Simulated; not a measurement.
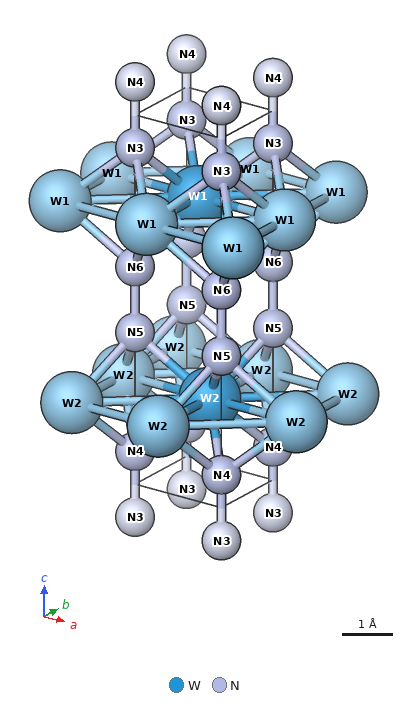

**Figure 1.** The structure (ball-and-stick view of the cell of the calculation, seen slightly off an axis; neighbours outside the cell are drawn fainter; atoms are numbered from 1 in the order of the input).

## Single-point calculation of WN₂

System: WN₂ (P6₃/mmc, 6 atoms in the cell).
Method: DFT, PBE, plane waves, PAW, no spin polarisation.

The structure derives from a Materials Project entry. Figures and captions count atoms from 1; the log counts them from 0 in places.

## The input
```yaml
crystal:
  lattice:
    - [2.8206654921, 0.0, 0.0]
    - [-1.410332746, 2.4427679717, 0.0]
    - [0.0, 0.0, 7.6504916025]
  atoms:
    - { symbol: W, position: [0.3333333333, 0.6666666667, 0.75] }
    - { symbol: W, position: [0.6666666667, 0.3333333333, 0.25] }
    - { symbol: "N", position: [0.0, 0.0, 0.9109203026] }
    - { symbol: "N", position: [0.0, 0.0, 0.0890796974] }
    - { symbol: "N", position: [0.0, 0.0, 0.4109203026] }
    - { symbol: "N", position: [0.0, 0.0, 0.5890796974] }
kpoints:
  mp_grid: { grid: [12, 12, 4] }
hamiltonian:
  xc: pbe
scf:
  occupations: { method: gaussian, width: 0.02 }
output:
  forces: true
  eigenvalues: true
  stress: true
```

Run as:
```bash
dft run input.yaml --threads 1 --pin off --max-ram 2560MiB --backend cpu --events-out ev --progress --plain --runs-dir out
```

## Log
```
Engine: dft, x86_64-unknown-linux-gnu
Pseudopotentials: kind: paw
Pseudopotential: W, paw, valence charge 14, recommended cutoff 420 eV (normal), W.paw
Pseudopotential: N, paw, valence charge 5, recommended cutoff 420 eV (normal), N.paw
Functional definition: PBE
  parameter kappa = 0.804
  parameter beta = 0.06672455060314922
  exchange = pbe_x(kappa = kappa, mu = beta*pi^2/3)
  correlation = pbe_c(beta = beta)
Crystal: 6 atoms, lattice volume = 52.714 Å³
Basis set: ecut = 420 eV, 1021 PW (Γ), exchange–correlation on 40×40×108 points (8 copies of the dense FFT grid, shifted against one another)
Bands: 30, of which v1, the nominal top of the filled ones, is band 24 counted from 1 (23 counted from 0)
Symmetry: 24 space group operations
Space group: P63/mmc (ITA 194), of the structure as read, at distance tolerance 3.7e-5 Å
k-points: 57 of 576
Non-local potential: W, projectors of the file, l = 0: 3, l = 1: 2, l = 2: 2, l = 3: 1
Non-local potential: N, projectors of the file, l = 0: 2, l = 1: 2, l = 2: 1
PAW form: soft (Blöchl's): semilocal exchange-correlation on the pseudo side does not see the compensation charge
PAW one-centre angular grid: W, 590 points (default); XC on 64 Gauss nodes
PAW one-centre angular grid: N, 110 points (default); XC on 64 Gauss nodes
Initial density: superposition of atomic densities (neutral atoms: chi_scale 0, normalization atom), corrected by the library's trained network
Initial wavefunctions: pseudopotential atomic-orbital guess
Functional: x = pbe(κ = 0.804, μ = 0.2195149727645171), c = pbe(β = 0.06672455060314922)
SCF iter   1: F=—  HF=-22306.652535 eV  |F-HF|=—  |Δ(HF+E_count)|=         —  Δρ=1.75e-2  dr2=1.18e-1  ethr=1.77e-3  ⟨swp⟩=6.2  Hψ=7753  notcnv=0
preconditioner: auto → none  [insulator: Δε(μ)=1.400 eV  Ē_g=12.063 eV  σ=0.020 eV  W_gap=1.00  n_scr=12 (ndim 8)  ℏωp=28.9 eV  f_vac=0.000  D(μ)=0.00/eV (n_scr^D=0)  ε∞_Penn≈6.8]
SCF iter   2: F=—  HF=-22306.633786 eV  |F-HF|=—  |Δ(HF+E_count)|=   1.87e-2  Δρ=6.71e-3  dr2=1.01e-2  ethr=2.45e-4  ⟨swp⟩=2.0  Hψ=2425  notcnv=0  defer=91
SCF iter   3: F=—  HF=-22306.633977 eV  |F-HF|=—  |Δ(HF+E_count)|=   1.90e-4  Δρ=1.34e-3  dr2=3.08e-4  ethr=2.11e-5  ⟨swp⟩=2.1  Hψ=2325  notcnv=0  defer=34
automatic band count: iteration 3 solves 29 bands in place of 30: the levels show a gap, and the empty bands left out lie too high to hold charge; the band table lists the bands solved (type scf.n_extra_bands for more)
SCF iter   4: F=—  HF=-22306.634134 eV  |F-HF|=—  |Δ(HF+E_count)|=   1.57e-4  Δρ=1.38e-4  dr2=3.21e-6  ethr=6.42e-7  ⟨swp⟩=2.6  Hψ=3082  notcnv=0  defer=34
SCF iter   5: F=—  HF=-22306.634084 eV  |F-HF|=—  |Δ(HF+E_count)|=   5.03e-5  Δρ=2.82e-5  dr2=2.06e-7  ethr=6.69e-9  ⟨swp⟩=2.0  Hψ=2871  notcnv=0  defer=34
SCF iter   6: F=-22306.634084 eV  HF=-22306.634084 eV  |F-HF|=3.12e-9  |Δ(HF+E_count)|=   1.82e-8  Δρ=4.79e-6  dr2=7.83e-9  ethr=2.08e-10  ⟨swp⟩=8.5  Hψ=7255  notcnv=0
SCF 1 converged in 6 iterations: F = -22306.634084 eV  dr2 = 7.83e-9
  greatest PAW one-centre occupation: 1.000 electrons in one spin orbital (limit 2), on the W atom at site 1 (counted from 0), in its partial waves of l = 0
SCF converged after 6 iterations
Free energy (F): -22306.634084 eV
Harris-Foulkes:  -22306.634084 eV  (|F-HF|=3.12e-9)
Internal energy: -22306.634084 eV  (E = F + TS)
E sigma→0 (E₀):  -22306.634084 eV
Fermi energy:    20.222407 eV
--- Per-component energies (eV) ---
  E_band       = -93.366454
  E_kinetic    = 1452.764486
  E_local      = -1975.026660  (includes V_loc(G=0)·N_el)
  E_nonlocal   = 182.156445
  E_hartree    = 683.515743
  E_xc         = -780.326536
  E_vxc        = -791.347821  (∫ρ·V_xc dr)
  E_paw        = -17636.190324  (= ΣΔE_a)
  E_vpaw       = -328.946517  (= ΣTr[D̂ρ^β])
  E_aug_tail   = 0.000273  (compensation charges beyond the density's cutoff)
  E_ewald      = -4233.527511
  E_smearing   = -0.000000  (= −TS)
  E_closure    = -0.000000  (closes the sum)
  Σ components = -22306.634084   (vs F -22306.634084, Δ=0.00e0)
--- Forces (eV/Å), atoms counted from 1 ---
  atom   1  W      0.00000000     0.00000000    -0.00000000
  atom   2  W      0.00000000    -0.00000000     0.00000000
  atom   3  N     -0.00000000     0.00000000     0.00001534
  atom   4  N      0.00000000    -0.00000000    -0.00001534
  atom   5  N      0.00000000    -0.00000000     0.00001534
  atom   6  N     -0.00000000     0.00000000    -0.00001534
  max |Σ_I F_I| component: 1.30e-16 eV/Å
--- Stress (GPa, compression-positive) ---
       39.625482      -0.000000       0.000000
       -0.000000      39.625482      -0.000000
        0.000000      -0.000000      39.623932
  P = ⅓ Tr σ = 39.6250 GPa (396.250 kbar)
--- Band table (eV; the first three rows and the last of 57) ---
  k-point 0: bands = ["-54.9213", "-54.9209", "-19.3472", "-19.2956", "-18.8845", "-18.8845", "-18.8842", "-18.8842", "-2.1005", "-0.9933", "3.2272", "7.5678", "7.6663", "13.1254", "13.1254", "13.4191", "14.2063", "14.2063", "15.0376", "15.0376", "15.9231", "17.4476", "17.4476", "18.3095", "20.9648", "20.9648", "22.7540", "22.7540", "23.5453"]
  k-point 1: bands = ["-54.9213", "-54.9210", "-19.3397", "-19.3032", "-18.8845", "-18.8845", "-18.8843", "-18.8843", "-1.9728", "-1.2056", "3.6443", "6.0567", "9.2796", "12.5473", "13.2119", "13.2119", "13.8763", "13.8763", "15.5160", "15.5160", "16.5946", "17.0949", "17.0949", "18.1259", "21.2593", "21.2593", "22.4825", "22.4825", "23.6148"]
  k-point 2: bands = ["-54.9211", "-54.9211", "-19.3215", "-19.3215", "-18.8844", "-18.8844", "-18.8844", "-18.8844", "-1.6281", "-1.6281", "4.6827", "4.6827", "10.9688", "10.9688", "13.4700", "13.4700", "13.4700", "13.4700", "16.3272", "16.3272", "16.3272", "16.3272", "17.5364", "17.5364", "21.8800", "21.8800", "21.8800", "21.8800", "23.9115"]
  k-point 56: bands = ["-54.8166", "-54.8166", "-19.7844", "-19.7844", "-19.6289", "-19.6289", "-19.0382", "-19.0382", "-0.4235", "-0.4235", "6.0455", "6.0455", "10.3300", "10.3300", "10.6241", "10.6241", "12.3711", "12.3711", "14.4290", "14.4290", "16.8884", "16.8884", "19.5102", "19.5102", "21.5305", "21.5305", "22.9829", "22.9829", "26.0191"]
```

## Key numbers

- outcome: converged
- space group (tolerance 0.01 Å): P6₃/mmc (194)
- electrons treated: 48
- free energy: −22306.6341 eV
- Fermi energy: 20.222 eV
- gap on the k-point mesh: 1.42 eV
- pressure: 39.62 GPa
- largest force (length of the vector): under 0.001 eV/Å
- hardware: 1 thread of Intel Xeon @ 2.50GHz (Skylake/Cascade Lake), 192 GiB of memory available, shared host
- wall time: 5.3 s
- peak memory: 0.42 GiB

## Remarks

Settings chosen away from the usual ones: basis.ecutwfc removed. Spin–orbit coupling is left out, which matters for W. The cell is under a pressure of 40 GPa at this level, so it is not at its equilibrium volume.
